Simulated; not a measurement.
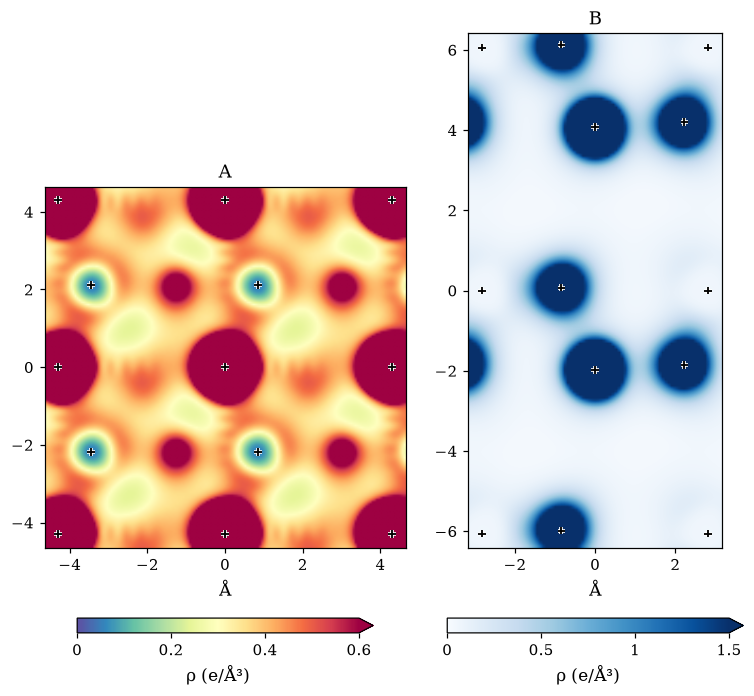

The valence electron density of 2 systems, each on a plane through atoms (crosses mark nuclei in the plane).

Computed with DFT PBEsol, scalar-relativistic, plane waves, PAW.

System 1: AlIn2N3, the (11̄0) plane of the conventional cell. Space group Cmc2₁; a structure from a database of computed crystals, not necessarily the ambient phase; changed on purpose from its base cell (volume × 1.10, shape and atoms relaxed); computed pressure about −12 GPa in this cell.

```
Al In N
1.0
    10.50205    0.00000    0.00000
     0.00000    6.04860    0.00000
     0.00000    0.00000    5.63120
Al In N
4 8 12
Cartesian
  0.0000 3.9841 2.7539
  5.2510 0.9598 2.7539
  0.0000 2.0645 5.5695
  5.2510 5.0888 5.5695
  1.7043 1.0422 2.7488
  6.9553 4.0665 2.7488
  3.5468 4.0665 2.7488
  8.7978 1.0422 2.7488
  3.5468 1.9821 5.5644
  8.7978 5.0064 5.5644
  1.7043 5.0064 5.5644
  6.9553 1.9821 5.5644
  1.5917 1.1004 4.9769
  6.8427 4.1247 4.9769
  3.6593 4.1247 4.9769
  8.9104 1.1004 4.9769
  3.6593 1.9239 2.1613
  8.9104 4.9482 2.1613
  1.5917 4.9482 2.1613
  6.8427 1.9239 2.1613
  0.0000 3.8340 4.7251
  5.2510 0.8097 4.7251
  0.0000 2.2146 1.9095
  5.2510 5.2389 1.9095
```

System 2: CoSi, the (100) plane of the conventional cell. Space group P2₁3; changed on purpose from its base cell (volume × 0.94, shape and atoms relaxed); computed pressure about 17 GPa in this cell; computed without spin polarisation.

```
Co Si
1.0
     4.29629    0.00000    0.00000
     0.00000    4.29629    0.00000
     0.00000    0.00000    4.29629
Co Si
4 4
Cartesian
  0.6328 0.6328 0.6328
  1.5154 3.6635 2.7809
  2.7809 1.5154 3.6635
  3.6635 2.7809 1.5154
  3.6259 3.6259 3.6259
  2.8185 0.6704 1.4778
  1.4778 2.8185 0.6704
  0.6704 1.4778 2.8185
```

Match each panel to its system.

Answer. Panel A is system 2, CoSi: the plane holds Co and Si. Co–Si (2.27 Å): ρ is about 0.52 e/Å³ halfway. Panel B is system 1, AlIn2N3: the plane holds Al, In and N. Al–N (1.98 Å): ρ at the midpoint is about 0.6 e/Å³.

Wall times: PBEsol relaxation (8 atoms), 38 s on 2 threads of Arm Neoverse V1; PBEsol fixed-volume relaxation (12 atoms), 1.9 min on 2 threads of Arm Neoverse V2. Launch command: `dft run input.yaml --threads 2 --pin off --max-ram 5120MiB --backend cpu --events-out ev --progress --plain --runs-dir out`. This isn't a like-for-like benchmark. The hosts were shared, and the program was a development build.
